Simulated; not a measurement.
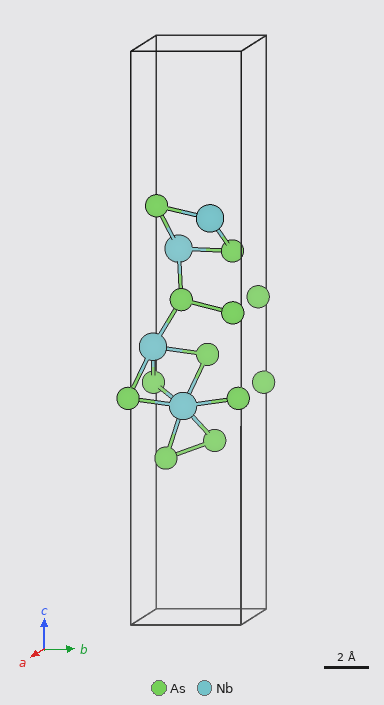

The structure above is drawn in ball-and-stick style and viewed slightly off an axis. One simulation cell is framed, with atoms on its boundary repeated. Cell: a = 3.411 Å, b = 5.016 Å, c = 26.820 Å, α = 90.00°, β = 90.00°, γ = 109.88°.

The solid is NbAs2. One cell contains 4 Nb, 8 As, 12 atoms in all.

The initial geometry was a structure based on an entry of the Crystallography Open Database, from which, or from its relaxed cell, a slab was cut. The atoms were relaxed in a fixed cell with the program, DFT PBE, scalar-relativistic, plane waves, PAW.

Run time: the PBE relaxation behind this took 32 min (wall time) on one thread of Intel Xeon 6975P-C (Granite Rapids). Shared host; development build.
